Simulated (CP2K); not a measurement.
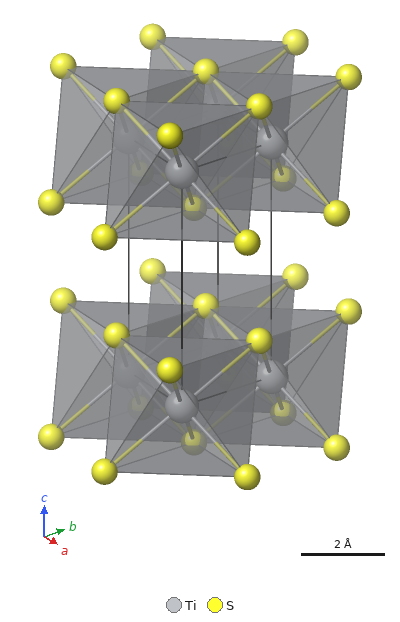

Figure 1. The structure as given in the input (polyhedral view of the reduced cell, seen slightly off an axis; polyhedra are completed across the faces of the cell).

**Single-point calculation of TiS$_{2}$**

The run: single-point calculation of TiS$_{2}$ (P-3m1, 3 atoms in the cell). Method and program: DFT, PBE, Gaussian and plane waves, basis DZVP-MOLOPT-SR-GTH, GTH potentials (CP2K 2026.2).

The structure derives from an entry of the Crystallography Open Database. The geometry comes from this level: r2scan-rvv10 (a point of a series of volumes). It belongs to a series of runs on one base structure; here: volume +6%.

What the program printed:
```
edl6nv

 CP2K| version string:                                       CP2K version 2026.2
 CP2K|            -lib tblite libvori libbqb
 CP2K| Input file name                                                   run.inp

 GLOBAL| Force Environment number                                              1
 GLOBAL| Cholesky decomposition library                                ScaLAPACK
 GLOBAL| Direct generalized diagonalization requested                          F
 GLOBAL| Matrix multiplication library                                 ScaLAPACK

 GENERATE|  Preliminary Number of Bonds generated:                             0
 GENERATE|  Achieved consistency in connectivity generation.

 *******************************************************************************
 *******************************************************************************
 **                                                                           **
 **     #####                         ##              ##                      **
 **    ##   ##            ##          ##              ##                      **
 **   ##     ##                       ##            ######                    **
 **   ##     ##  ##   ##  ##   #####  ##  ##   ####   ##    #####    #####    **
 **   ##     ##  ##   ##  ##  ##      ## ##   ##      ##   ##   ##  ##   ##   **
 **   ##  ## ##  ##   ##  ##  ##      ####     ###    ##   ######   ######    **
 **    ##  ###   ##   ##  ##  ##      ## ##      ##   ##   ##       ##        **
 **     #######   #####   ##   #####  ##  ##  ####    ##    #####   ##        **
 **           ##                                                    ##        **
 **                                                                           **
 **                                                ... make the atoms dance   **
 **                                                                           **
 **                      J. Chem. Phys. 152, 194103 (2020)                    **
 **                                                                           **
 *******************************************************************************

 TOTAL NUMBERS AND MAXIMUM NUMBERS

  Total number of            - Atomic kinds:                                   2
                             - Atoms:                                          3
                             - Shell sets:                                     3
                             - Shells:                                        18
                             - Primitive Cartesian functions:                 14
                             - Cartesian basis functions:                     59
                             - Spherical basis functions:                     52

  Maximum angular momentum of- Orbital basis functions:                        3
                             - Local part of the GTH pseudopotential:          2
                             - Non-local part of the GTH pseudopotential:      3

 SCF PARAMETERS         Density guess:                                    ATOMIC
                        --------------------------------------------------------
                        max_scf:                                              80
                        max_scf_history:                                       0
                        max_diis:                                              4
                        --------------------------------------------------------
                        eps_scf:                                        1.00E-06
                        eps_scf_history:                                0.00E+00
                        eps_diis:                                       1.00E-01
                        eps_eigval:                                     1.00E-05
                        --------------------------------------------------------
                        level_shift [a.u.]:                             0.000000
                        added MOs                                         9    0
                        --------------------------------------------------------
                        Mixing method:                            BROYDEN_MIXING
                                                charge density mixing in g-space
                        --------------------------------------------------------
                        Smear method:                                FERMI_DIRAC
                        Electronic temperature [K]:                        232.0
                        Electronic temperature [a.u.]:                  7.35E-04
                        Accuracy threshold:                             1.00E-10
                        --------------------------------------------------------
                        No outer SCF

 Extrapolation method: initial_guess

 Number of electrons:                                                         24
 Number of occupied orbitals:                                                 12
 Number of molecular orbitals:                                                21

 Number of orbital functions:                                                 52
 Number of independent orbital functions:                                     52

 SCF WAVEFUNCTION OPTIMIZATION

  ------------------------------------------------------------------------------
     1 NoMix/Diag. 0.30E+00    0.5     1.78573228       -78.9136464079 -7.89E+01
     2 Broy./Diag. 0.30E+00    0.7     0.22784354       -79.7816062247 -8.68E-01
     3 Broy./Diag. 0.30E+00    0.7     0.12447058       -77.9383102357  1.84E+00
     4 Broy./Diag. 0.30E+00    0.7     0.07570740       -78.9656064145 -1.03E+00
     5 Broy./Diag. 0.30E+00    0.7     0.06594796       -78.3893748086  5.76E-01
     6 Broy./Diag. 0.30E+00    0.7     0.01689627       -78.9505126905 -5.61E-01
     7 Broy./Diag. 0.30E+00    0.7     0.00450486       -78.7932414807  1.57E-01
     8 Broy./Diag. 0.30E+00    0.7     0.00089114       -78.7547423330  3.85E-02
     9 Broy./Diag. 0.30E+00    0.7     0.00037259       -78.7612795396 -6.54E-03
    10 Broy./Diag. 0.30E+00    0.7     0.00008415       -78.7582078731  3.07E-03
    11 Broy./Diag. 0.30E+00    0.7     0.00002071       -78.7577003369  5.08E-04
    12 Broy./Diag. 0.30E+00    0.7     0.00000235       -78.7576609360  3.94E-05
    13 Broy./Diag. 0.30E+00    0.7     0.00000169       -78.7576851461 -2.42E-05
    14 Broy./Diag. 0.30E+00    0.7     0.00000034       -78.7576945663 -9.42E-06

  *** SCF run converged in    14 steps ***

  Electronic density on regular grids:        -23.9999999991        0.0000000009
  Core density on regular grids:               23.9999999983       -0.0000000017
  Total charge density on r-space grids:       -0.0000000008
  Total charge density g-space grids:          -0.0000000008

  Overlap energy of the core charge distribution:               0.00000000000002
  Self energy of the core charge distribution:               -155.25818614923222
  Core Hamiltonian energy:                                     37.71390909902951
  Hartree energy:                                              50.58207151595860
  Exchange-correlation energy:                                -11.79543144182574
  Electronic entropic energy:                                  -0.00005759079351
  Fermi energy:                                                 0.19937424682182

  Total energy:                                               -78.75769456633617
  Total energy (extrapolated to T->0):                        -78.75766577093941

 ENERGY| Total FORCE_EVAL ( QS ) energy [hartree]            -78.757687330209706

 FORCES| Atomic forces [hartree/bohr]
 FORCES|   Atom     x               y               z               |f|
 FORCES|      1 -7.63627662E-13  4.49113982E-10  2.99221126E-09   3.02572837E-09
 FORCES|      2  7.59110436E-07  4.35072729E-07 -1.05893310E-02   1.05893310E-02
 FORCES|      3 -7.59109692E-07 -4.35521523E-07  1.05893280E-02   1.05893280E-02
 FORCES| Sum    -1.95379568E-14  3.19636462E-13 -1.21479909E-12
 FORCES| Total atomic force                                       1.25629855E-12

 STRESS| Analytical stress tensor [bar]
 STRESS|                        x                   y                   z
 STRESS|      x       -4.46042561127E+04  -4.92041018634E+00  -5.66532100970E-01
 STRESS|      y       -4.92041018634E+00  -4.45986096444E+04  -3.19838464597E-01
 STRESS|      z       -5.66532100970E-01  -3.19838464597E-01  -3.34998913130E+04
 STRESS| 1/3 Trace                                            -4.09009190234E+04
 STRESS| Determinant                                          -6.66409244898E+13

 STRESS| Eigenvectors and eigenvalues of the analytical stress tensor [bar]
 STRESS|                        1                   2                   3
 STRESS| Eigenvalues  -4.46071057544E+04  -4.45957600408E+04  -3.34998912749E+04
 STRESS|      x           0.865354210638     -0.501160740211     -0.000051006107
 STRESS|      y           0.501160739385      0.865354212141     -0.000028794991
 STRESS|      z           0.000058569268     -0.000000644392      0.999999998285
```

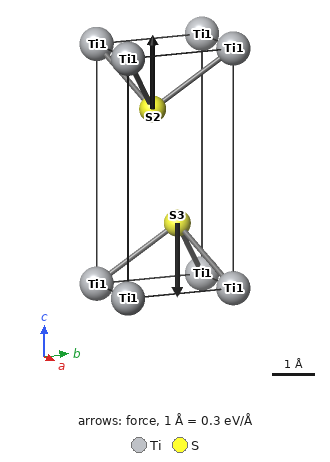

Figure 2. Forces on the atoms as black arrows (ball-and-stick view of the reduced cell, seen slightly off an axis; atoms are numbered from 1 in the order of the input). The largest act on S2, S3 (0.54 eV/Å). The geometry is not a stationary point of this energy.

The run was set up as follows.

The input:
```
&GLOBAL
 PROJECT run
 RUN_TYPE ENERGY_FORCE
 PRINT_LEVEL LOW
&END GLOBAL
&FORCE_EVAL
 METHOD QS
 STRESS_TENSOR ANALYTICAL
 &DFT
  BASIS_SET_FILE_NAME BASIS_MOLOPT
  POTENTIAL_FILE_NAME GTH_POTENTIALS
  &QS
   EXTRAPOLATION USE_GUESS
  &END QS
  &MGRID
   CUTOFF 500
   REL_CUTOFF 50
  &END MGRID
  &XC
   &XC_FUNCTIONAL PBE
   &END XC_FUNCTIONAL
  &END XC
  &KPOINTS
   SCHEME MONKHORST-PACK 5 5 5
   SYMMETRY F
   FULL_GRID F
  &END KPOINTS
  &SCF
   ADDED_MOS 9
   EPS_SCF 1e-6
   MAX_SCF 80
   &DIAGONALIZATION
   &END DIAGONALIZATION
   &MIXING
    METHOD BROYDEN_MIXING
    ALPHA 0.3
   &END MIXING
   &SMEAR
    METHOD FERMI_DIRAC
    ELECTRONIC_TEMPERATURE [K] 232
   &END SMEAR
   &PRINT
    &ITERATION_INFO
    &END ITERATION_INFO
   &END PRINT
  &END SCF
 &END DFT
 &SUBSYS
  &CELL
   A 3.47772998 0.00000000 0.00000000
   B 1.73886844 3.01180052 0.00000000
   C 0.00027930 0.00016125 5.85418160
  &END CELL
  &COORD
   SCALED
   Ti -0.00000000 -0.00000000 -0.00000000
   S 0.66665262 0.66665262 0.24477900
   S 0.33334738 0.33334738 0.75522100
  &END COORD
  &KIND Ti
   BASIS_SET DZVP-MOLOPT-SR-GTH
   POTENTIAL GTH-PBE
  &END KIND
  &KIND S
   BASIS_SET DZVP-MOLOPT-SR-GTH
   POTENTIAL GTH-PBE
  &END KIND
 &END SUBSYS
 &PRINT
  &STRESS_TENSOR
  &END STRESS_TENSOR
  &FORCES
  &END FORCES
 &END PRINT
&END FORCE_EVAL
```

Launch command:
```bash
cp2k.psmp -i run.inp
```

Results in brief:

- outcome: converged
- space group (tolerance 0.01 Å): P-3m1 (164)
- free energy: −2143.1058 eV
- pressure: −4.09 GPa
- largest force (length of the vector): 0.545 eV/Å
- hardware: 2 threads of Arm Neoverse V1, 24 GiB of memory available, shared host
- wall time: 12 s (CPU time 20 s)
- peak memory: 0.28 GiB
